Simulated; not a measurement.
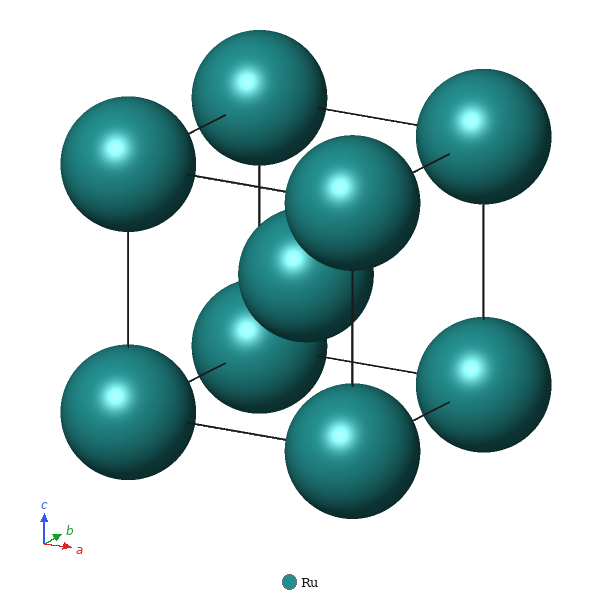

Spheres-only representation of a periodic structure, projected from a general direction. The lines enclose the conventional unit cell; boundary atoms appear with their images.

Cell parameters: a = 3.018 Å, b = 3.018 Å, c = 3.018 Å, α = 90.00°, β = 90.00°, γ = 90.00°.

### Determine the atoms per cell.

2 (ruthenium), counting shared atoms by their share.

### State the lattice type.

Body-centred cubic.

### What is the Hermann-Mauguin symbol of the space group?

Im-3m (No. 229), with Ru on 2a.

Provenance: a structure listed in the Materials Project, with elements exchanged, so it need not be a known form of the compound. Relaxation method: DFT PBEsol, scalar-relativistic, plane waves, PAW.

Run time: the PBEsol cell relaxation behind this took 6.9 s of wall time on one thread (processor not recorded). The program was a development build.
